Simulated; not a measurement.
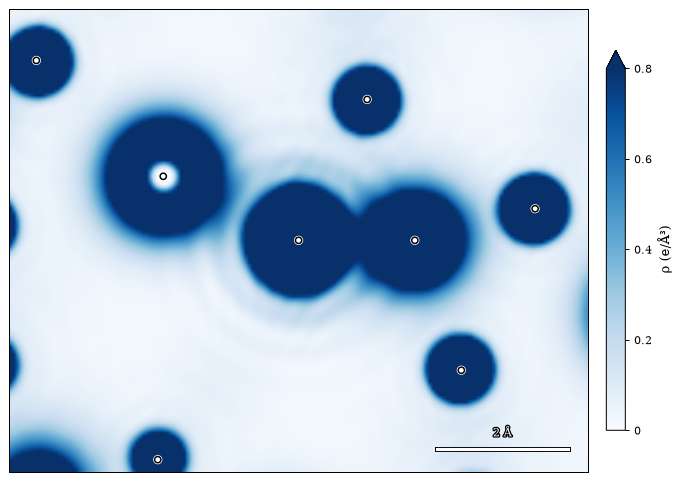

A point defect in Li4NCl, in a 48-site supercell (relaxed): valence pseudo-density, on a plane through the defect site (centre) and two of its neighbours; periodic copies of the defect may show near the edges. Circles mark nuclei.

Host space group R-3m; k mesh 2×2×1, Gaussian smearing of 0.05 eV; spin-polarised. The host cell comes from a database of computed structures, not from a measurement. Periodic copies of the defect are only 7.2 Å apart, so its states may overlap. The defect started at one place with small seeded moments; other sites and spin states weren't tried.

Method: DFT PBE, scalar-relativistic, plane waves, PAW.

> Which defect is it: interstitial Li, interstitial H or Ni on a lithium site?

Ni on a lithium site: the site holds an atom whose density differs from that of its host twins. Counted by group (filled d shells left out), the cell holds 9 valence electrons more than the perfect one, and a moment of 1.0 μB.

Cost: 3 timed runs behind this (inputs of 48 atoms) needed 4 s to 3.3 min of wall time each, on 4 threads of Intel Xeon at 2.7 GHz. The machines were shared with other jobs. The program was a development build.
